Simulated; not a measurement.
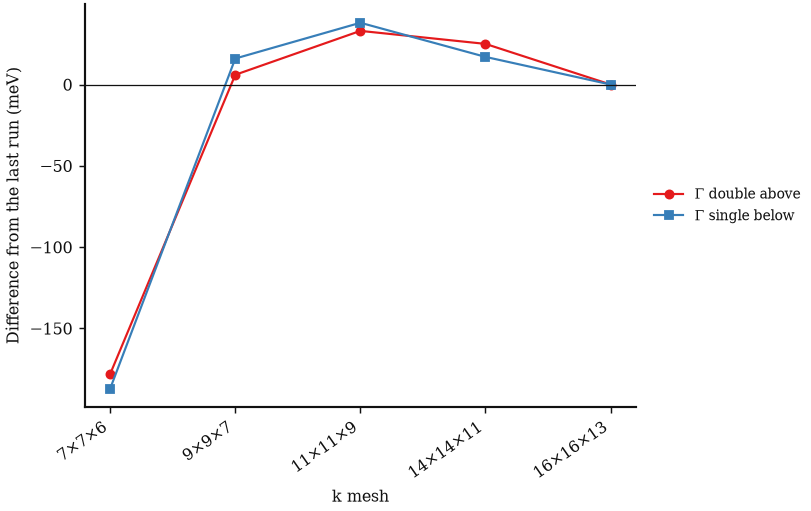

Levels of AlB2-type NbB$_{2}$, space group P6/mmm, 3 atoms in the cell (a = 3.086 Å, c = 3.306 Å (hexagonal axes)), a metal, as the k mesh is raised at fixed smearing. Each is counted from the Fermi level of its run and named by k point, degeneracy (spin aside) and its side in the last run. Method: LDA, built-in PAW, no spin polarisation, no spin-orbit coupling, 420 eV cutoff, Gaussian smearing of 0.05 eV.

### How do these levels converge with the mesh?

They move together: their mean lies up to 183 meV from that of the last run, and each level follows the mean within 5 meV. So it is mostly the Fermi level that moves: it is fixed by counting states on the mesh. The last step, from 14×14×11 to 16×16×13, still moves them by up to 25 meV.

| k mesh | Γ double above (eV) | Γ single below (eV) |
| --- | --- | --- |
| 7×7×6 | 1.099 | −3.346 |
| 9×9×7 | 1.283 | −3.143 |
| 11×11×9 | 1.310 | −3.121 |
| 14×14×11 | 1.302 | −3.142 |
| 16×16×13 | 1.277 | −3.159 |

The PAW data sets were made with another functional.

Cost: 5 timed runs behind this took 2.3 to 7.2 s of wall time each (median 3.9 s), on 2 threads of Intel Xeon at 2.5 GHz (Skylake/Cascade Lake). Launch command: `dft run input.yaml --threads 2 --pin off --max-ram 5632MiB --backend cpu --events-out ev --progress --plain --runs-dir out`. The hosts were shared with other jobs. The program was a development build.
